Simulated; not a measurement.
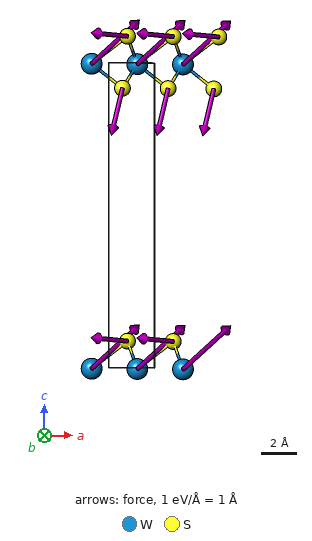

Starting geometry of solid WS2 (set up in P1) with the computed forces as purple arrows. A ball-and-stick model of the cell of the calculation, reduced to other axes, repeated 2 × 1 × 1 with one cell outlined, seen along the b axis. Lengths and directions refer to the drawn axes.

Case: all atoms moved at random, sigma 0.1 Å for each component, cell strained at random, sigma 0.03; relaxed back.

Computed with DFT LDA, scalar-relativistic, plane waves, PAW.

Input
```yaml
crystal:
  lattice:
    - [3.1377493201, -0.1019164951, 0.0005165063]
    - [-1.6571369339, 2.7416992086, -0.0108341442]
    - [0.0028016125, -0.0662397709, 17.9305637176]
  atoms:
    - { symbol: W, position: [0.3452572877, 0.6244599908, -0.0039294872] }
    - { symbol: S, position: [0.6415159317, 0.2992586073, 0.9167110055] }
    - { symbol: S, position: [0.6798934474, 0.4096147353, 0.0872184817] }
basis:
  ecutwfc: 420
kpoints:
  mp_grid: { grid: [12, 12, 2] }
hamiltonian:
  xc: lda
scf:
  occupations: { method: gaussian, width: 0.05 }
output:
  forces: true
  stress: true
  eigenvalues: true
  write_density: true
  write_potential: true
  elf: true
  volumetric_format: npy
relax:
  adjacent_minimum: "off"
  f_tol: 0.01
  max_steps: 80
  cell: { stress_tol: 0.1 }
```

Launched with:
```bash
dft run input.yaml --threads 1 --pin off --max-ram 2560MiB --backend cpu --events-out ev --progress --plain --runs-dir out
```

Q: Is this structure relaxed? If not, where do the atoms go?

A: It isn't relaxed: the largest force vector, on W1, is 4.92 eV/Å. The atoms end up moving mostly along the starting forces (cosine between the two patterns 0.89). The energy falls by 303 meV per atom in 3 accepted moves (4 points after the start). The largest force component goes from 3 to 0.0082 eV/Å. The pressure goes from 3.17 to −0.02 GPa. The SCF was repeated once at an unchanged geometry on a basis and grid sized afresh for the cell, which shifted the energy by less than 0.05 meV per atom at most. The largest move relative to the cell is that of S3, 0.17 Å roughly along [−1 −1 0]. By element the largest moves are S 0.17 Å, W 0.17 Å. The volume changes by +0.5 %, with a 3.027 → 3.126 Å (+3.3 %), b 3.139 → 3.126 Å (−0.4 %), c 17.931 → 17.967 Å (+0.2 %), α 90.0° → 90.3°, β 90.4° → 91.4°, γ 117.4° → 120.0°. Among the contacts that change: W1–S3 2.678 → 2.386 Å, W1–S2 2.238 → 2.386 Å, W1–S3 (another image) 2.248 → 2.386 Å, W1–W1 3.027 → 3.126 Å. Bond angles that change, for instance: S2–W1–S3 121.6° → 135.6°, S2–W1–S3 125.2° → 135.6°, S3–W1–S3 72.3° → 81.8°. The space group, which depends on the tolerance, stays P1 (No. 1). The run took 3.7 min on 1 thread of Arm Neoverse V1, with other jobs on the host, peak memory 0.62 GiB.
